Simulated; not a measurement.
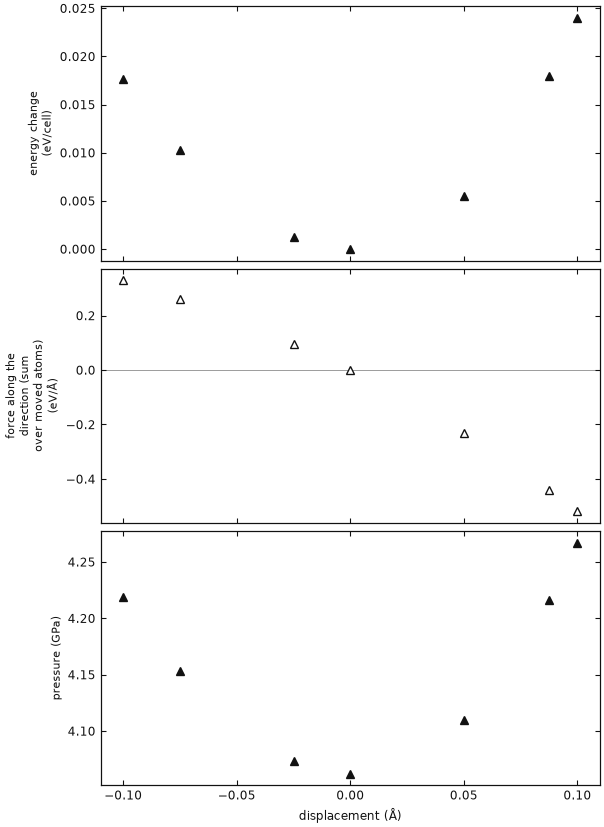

The picture above shows the energy change, force along the direction (sum over moved atoms) and pressure against displacement for HgTe, space group F-43m (No. 216).

Starting cell:
```yaml
crystal:
  lattice:
    - [0.00000, 3.22350, 3.22350]
    - [3.22350, 0.00000, 3.22350]
    - [3.22350, 3.22350, 0.00000]
  atoms:
    - { symbol: Hg, position: [0.00000, 0.00000, 0.00000] }
    - { symbol: Te, position: [0.75000, 0.75000, 0.75000] }
```

Computed with an electronic-structure code: all atoms of one element of a crystal moved along a line, all else fixed, by plane-wave density functional theory with PAW datasets, free energies less that of the undisturbed cell, pressure positive in compression; scalar-relativistic. Level: PBE, no spin polarisation.

```
       setting                                                value
   wave cutoff                                               420 eV
        k mesh                                             14×14×14
   occupations                                             Gaussian
smearing width                                              0.15 eV
       k shift                               (0, 0, 0) (mesh steps)
         start                                             as given
 moved element                                                   Hg
     direction  (-0.5774, -0.5774, -0.5774) (Cartesian unit vector)
```

The points at displacement −0.0500 Å, 0.0250 Å and 0.0750 Å are left out of the plot. What values does the calculation give there?

```tsv
displacement (Å)	energy change (eV/cell)	force along the direction (sum over moved atoms) (eV/Å)	pressure (GPa)
-0.0500	0.0048	0.1834	4.104
0.0250	0.0013	-0.1088	4.074
0.0750	0.0130	-0.3668	4.173
```

Note: reference crystal is not relaxed.

Time and hardware: 10 of the runs behind this (PBE single point; inputs of 2 atoms) took 5.5 to 21 s of wall time each (median 15 s), on one thread of Intel Xeon 6975P-C (Granite Rapids). Launch command: `dft run input.yaml --threads 1 --pin off --max-ram 2560MiB --backend cpu --events-out ev --progress --plain --runs-dir out`. The hosts were shared, so the times are rough. The program was a development build.
